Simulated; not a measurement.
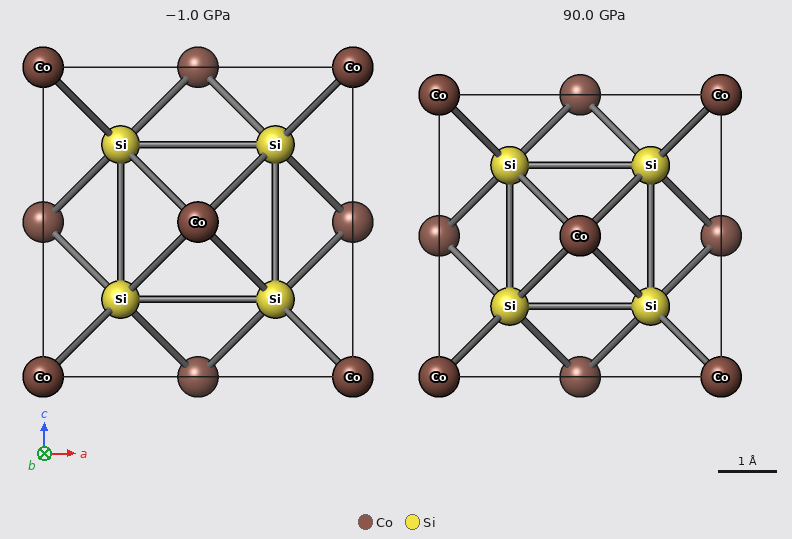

Solid CoSi2 (set up in Fm-3m), relaxed (cell and atoms) at several target pressures. The picture shows the first and the last member. The picture is a ball-and-stick view of the conventional cell (4 times the calculation's cell), seen along the b axis. Lengths and directions refer to the drawn axes.

Computed with an electronic-structure code: DFT PBE, scalar-relativistic, plane waves, PAW. Set-up: plane-wave cutoff 420 eV; k-point mesh 14 × 14 × 14; occupations gaussian; smearing width 0.1 eV; no spin polarisation; cell and atoms relaxed; force threshold 0.008 eV/Å.

| pressure (GPa) | volume (Å³/atom) | a (Å) |
| --- | --- | --- |
| −1.0 | 12.904 | 5.370 |
| 0.0 | 12.832 | 5.360 |
| 1.0 | 12.761 | 5.350 |
| 4.0 | 12.558 | 5.322 |
| 12.0 | ? | ? |
| 25.0 | 11.504 | 5.168 |
| 50.0 | 10.665 | 5.039 |
| 90.0 | 9.751 | 4.891 |

**Fill in the missing row.**

Murnaghan's form V = V₀(1 + B′P/B₀)^(−1/B′), with V₀ = 12.832 Å³ from the row at zero pressure, fits the other rows with B₀ = 184 GPa and B′ = 3.88 (largest miss 0.009 Å³). At 12.0 GPa it gives 12.832 × (1 + 3.88 × 12.0/184)^(−1/3.88) = 12.107 Å³ per atom. The calculation gives 12.101 Å³/atom (a = 5.256 Å). The estimate is 0.006 Å³/atom too high. From the first member to the last: Si–Si 2.685 → 2.446 Å, Co–Si 2.325 → 2.118 Å.

The whole series:

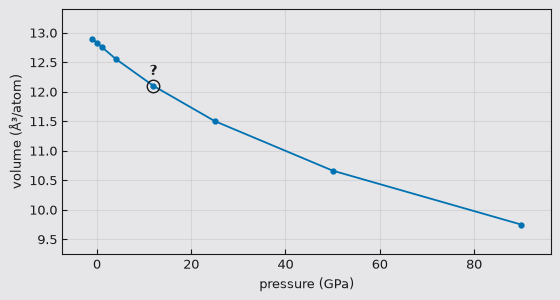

Cost: 8 of the runs behind this (inputs of 3 atoms) needed 15 to 28 s of wall time each (median 22 s), on one thread of Intel Xeon Platinum 8488C (Sapphire Rapids), where recorded. Among them: PBE cell relaxation, 20 s. Launch command of the longest: `dft run input.yaml --threads 1 --pin off --max-ram 1331MiB --backend cpu --events-out ev --progress --plain --runs-dir out`. Some hosts were shared, and the program was a development build.
